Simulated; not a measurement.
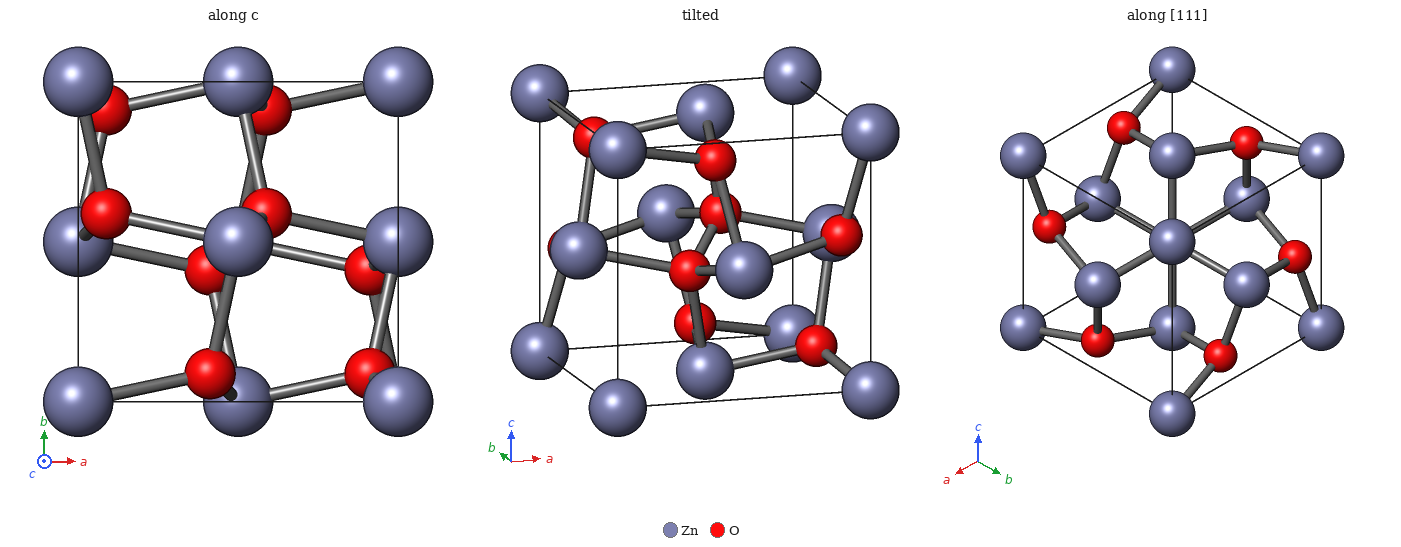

Structure drawing (ball-and-stick), viewed along the c axis, slightly off an axis and along [111]. The edges of the conventional unit cell are marked.

### What is the formula unit?

ZnO2. The cell holds 4 Zn, 8 O, counting shared atoms by their share.

### Give the crystal system and centring.

Primitive cubic.

### Which space group does it belong to?

Pa-3 (No. 205), with Zn on 4a and O on 8c.

### What structure family is shown?

Pyrite.

The model was built from a structure listed in the Materials Project, with elements exchanged, so it need not be a known form of the compound. Earlier steps of the study, as a rule a relaxation of our own, may have changed the cell and positions, so they can lie some per cent off the listed ones. It was run through an electronic-structure code as a DFT input.

Run time: the run behind this (12 atoms in its input, 2 SCF iterations) needed 40 s on 2 threads of Arm Neoverse V1, with a peak memory of 0.64 GiB. The host was shared with other jobs. The program was a development build.
